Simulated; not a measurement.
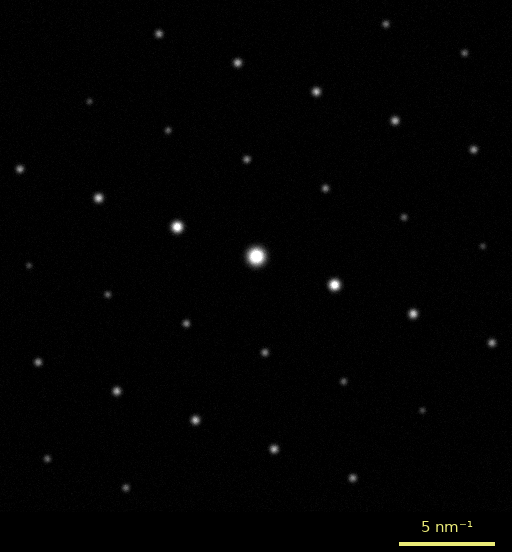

Kinematic zone-axis pattern, calculated for 300 keV electrons with B = 0.3 Å².

Candidate phases (model or computed cells):
A. Bi, space group R-3m (No. 166), a = 4.525 Å, c = 11.651 Å (hexagonal axes)
B. Ag, space group P6_3/mmc (No. 194), a = 2.92 Å, c = 4.71 Å (hexagonal axes)
C. As, space group R-3m (No. 166), a = 3.81 Å, c = 10.82 Å (hexagonal axes)
D. Hg, space group R-3m (No. 166), a = 3.49 Å, c = 6.44 Å (hexagonal axes)

Which candidate gives this pattern, and along which zone?

Answer. Candidate A (Bi), along [121] or an equivalent direction. The spots form a centred rectangular net whose two shortest vectors correspond to d = 2.26 Å and 1.95 Å, 64.4° apart. They index as 2 -1 0 and 1 1 -3; no zone of the other candidates with indices up to 3 has this net.

Run times: 4 timed runs behind this took 5.2 to 43 s of wall time each, on 1 to 4 threads of Intel Xeon Platinum 8259CL (Skylake/Cascade Lake), where recorded. Some hosts were shared, so the times are rough. The program was a development build.
